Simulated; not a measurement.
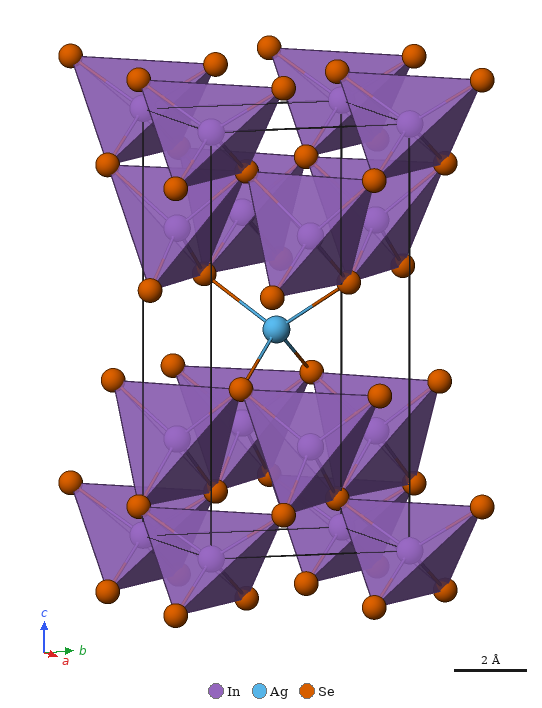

Polyhedral model, viewed slightly off an axis. Thin lines show the conventional unit cell, with boundary atoms drawn in all their periodic places. Some atoms of the next cells are drawn as well.

In$_{5}$AgSe$_{8}$, space group P-42m (No. 111), a = 5.839 Å, b = 5.839 Å, c = 11.959 Å, α = 90.00°, β = 90.00°, γ = 90.00°. Its origin is a structure listed in the Materials Project. Earlier steps of the study may have refined or changed the cell and positions. A calculation with the program used it as input.

This one geometry was computed with an electronic-structure code (DFT, plane waves, PAW) at five levels of theory: PBE, PBE with spin-orbit coupling, r2SCAN, PBE0 and HSE06. It was relaxed beforehand with r2SCAN.

Which level gives the highest pressure at this volume, and what does that say about its equilibrium volume?

Highest: PBE (1.7 GPa) and PBE with spin-orbit coupling (1.7 GPa), which points to the largest equilibrium volume. Lowest, with the smallest volume: r2SCAN (0.0 GPa), PBE0 (-0.2 GPa) and HSE06 (0.0 GPa). Levels within 0.5 GPa of each other can't be told apart.

How does the band gap change with the level of theory?

PBE: a gap of 0.33 eV, indirect; PBE with spin-orbit coupling: a gap of 0.33 eV, indirect; r2SCAN: a gap of 0.66 eV, indirect; HSE06: a gap of 1.17 eV, indirect; PBE0: a gap of 1.80 eV, indirect.

Collect the results in a table.

| level | cutoff (eV) | k-mesh of the run's cell | gap (eV) | pressure (GPa) |
| --- | --- | --- | --- | --- |
| PBE | 420 | 4×4×2 | 0.33 | 1.7 |
| PBE with spin-orbit coupling | 420 | 4×4×2 | 0.33 | 1.7 |
| r2SCAN | 500 | 4×4×2 | 0.66 | 0.0 |
| PBE0 | 420 | 4×4×2 | 1.80 | -0.2 |
| HSE06 | 420 | 4×4×2 | 1.17 | 0.0 |

Gaps are taken on the k-mesh, the band path or extra points of each run.

Run times: 5 timed runs behind this (inputs of 14 atoms) needed 12 s to 4.1 min of wall time each (median 25 s), on one NVIDIA H100 GPU, with 2 threads of AMD EPYC 7R13 (Zen 3). For example: PBE band structure, 12 s; r2SCAN single point, 18 s; HSE06 single point, 3.6 min; PBE0 single point, 4.1 min. This isn't a like-for-like benchmark. The hosts were shared, so the times are rough. The program was a development build.
